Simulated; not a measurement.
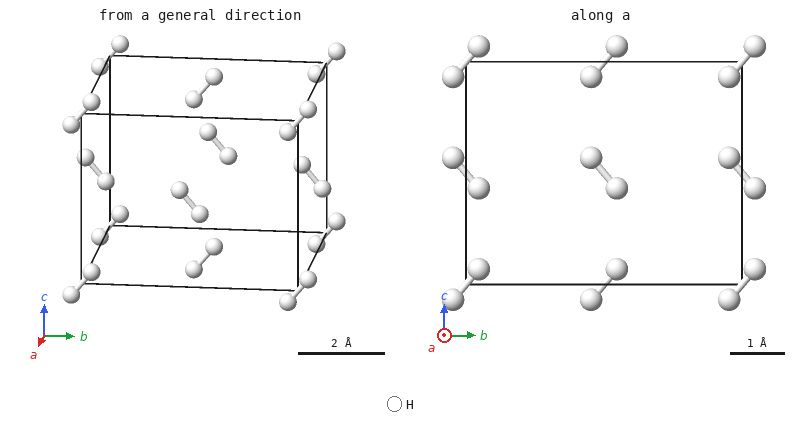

We look at a ball-and-stick model of the crystal from a general direction and along the a axis. The outline marks the conventional unit cell.

The lattice constants are a = 5.247 Å, b = 5.134 Å, c = 4.142 Å, α = 90.00°, β = 90.00°, γ = 90.00°.

What is the number of atoms per cell?

Answer. 8 (hydrogen), counting shared atoms by their share.

State the lattice type.

Answer. Base-centred orthorhombic.

Determine the space group.

Answer. Cmce (No. 64), with H on 8f.

What extended units do the bonds make?

Answer. The bonds build separate H2 groups.

The structure comes from a structure listed in the Materials Project. Earlier steps of the study may have refined or changed the cell and positions. A calculation with the program used it as input.

Timing: the PBE single point behind this (4 atoms in its input) needed 0.61 s of wall time on one thread (processor not recorded). The program was a development build.
